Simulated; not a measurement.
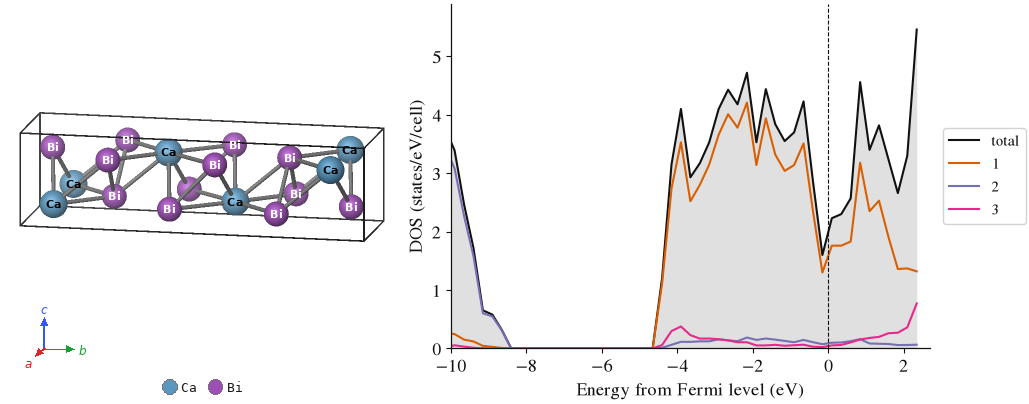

Density of states, beside the structure. Energies are counted from the Fermi level. The partial curves are projected on Löwdin-orthogonalised atomic shells; they sum to less than the total at higher energies, where shells without a projector contribute.

Structure: CaBi2, space group Cmcm, 6 atoms in the cell; a = 4.69 Å, b = 8.83 Å, c = 4.60 Å, α = 90.00°, β = 90.00°, γ = 74.61°.

Method: DFT with PBE, PAW plane waves, no spin polarisation, 8×8×7 k mesh, 420 eV cutoff, Fermi-Dirac smearing of 0.1 eV.

> Assign each number in the legend. The candidates: Bi 6p, Bi 6s, Ca 4s.

1 is Bi 6p; 2 is Bi 6s; 3 is Ca 4s.

> What is the density of states at the Fermi level?

It is a metal. The density of states at the Fermi level is about 1.9 per eV and cell (mean within 0.25 eV), or 0.32 per atom.

Spin-orbit coupling is left out, which matters for Bi.

Run time: the run behind this (6 atoms in its input) needed 1.8 min (wall time) on one thread (processor not recorded). The program was a development build.
